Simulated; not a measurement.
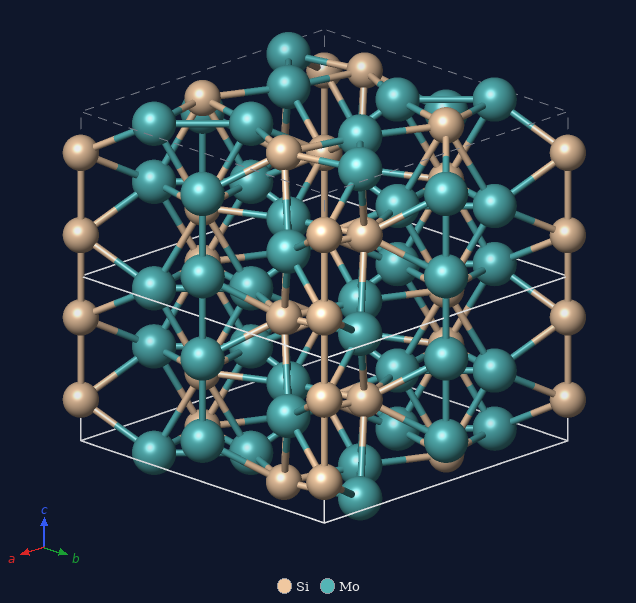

We look at a ball-and-stick model of the crystal along [111]. The drawing covers 1×1×2 cells, and the solid lines enclose one conventional unit cell.

Cell dimensions are a = 9.64 Å, b = 9.64 Å, c = 4.89 Å, α = 90.00°, β = 90.00°, γ = 90.00°.

The composition is Si₃Mo₅.

**What lattice type does the structure have?**

Body-centred tetragonal.

**List the coordination numbers by element.**

Taking every contact within bonding distance, one finds Si 10 and Mo 6 to 7 (mean 6.8). Not all metal-metal contacts are counted.

Provenance: a structure as deposited in the Crystallography Open Database. The picture shows the end point of a geometry optimisation with DFT r2SCAN, scalar-relativistic, plane waves, PAW.

Cost: the r2SCAN cell relaxation behind this (16 atoms in its input) needed 3.4 min on 4 threads of Intel Xeon at 2.7 GHz, with a peak memory of 2.3 GiB. The host was shared, and the program was a development build.
